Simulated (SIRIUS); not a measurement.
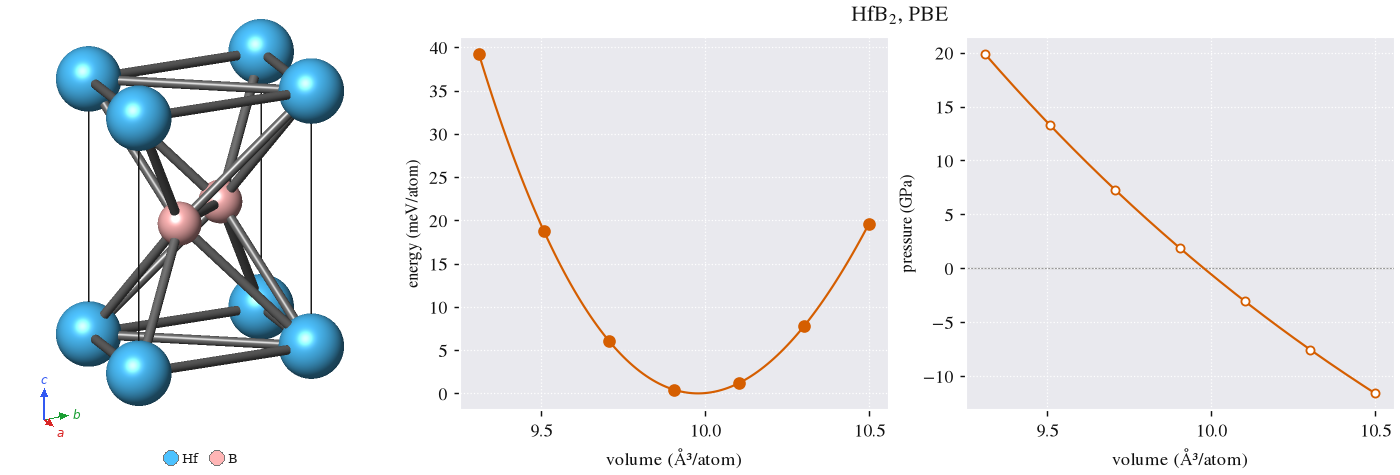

Method: plane-wave DFT, no spin polarisation; energies at scaled volumes of the given cell, shape and fractions fixed, counted from the fit's minimum, third-order Birch-Murnaghan fit (SIRIUS 7.10.0). Level: PBE.

k mesh 5×5×4; occupations Fermi–Dirac; smearing width 0.05 eV; potentials dojo sr pbe 0.4.1 standard; wave cutoff 1054 eV; density cutoff 4214 eV.

Cell as given: a = 3.140 Å, b = 3.140 Å, c = 3.480 Å, α = 90.00°, β = 90.00°, γ = 120.00°; 3 atoms.

Caption: Energy and pressure against volume for HfB₂, space group P6/mmm (No. 191). The conventional cell is drawn beside the plot.

A third-order Birch–Murnaghan fit gives V0 = 9.98 Å³/atom, B0 = 251 GPa and B′ = 3.9. The energy is 39.21 meV/atom at volume 9.31 Å³/atom and 19.61 meV/atom at 10.50 Å³/atom; the lowest computed point is at volume 9.90 Å³/atom (0.43 meV/atom), in a single well. The pressure falls from 19.87 GPa at volume 9.31 Å³/atom to −11.61 GPa at 10.50 Å³/atom, and changes sign near 9.98 Å³/atom.

Caveats: coarse k mesh; the atomic fractions, and in a volume scan the shape, are frozen while scaling, which makes layered, chain and framework solids too stiff.

The SIRIUS run behind this (3 atoms in its input) took 90 s of wall time on one thread of Arm Neoverse V2. The host was shared, so the time is rough.
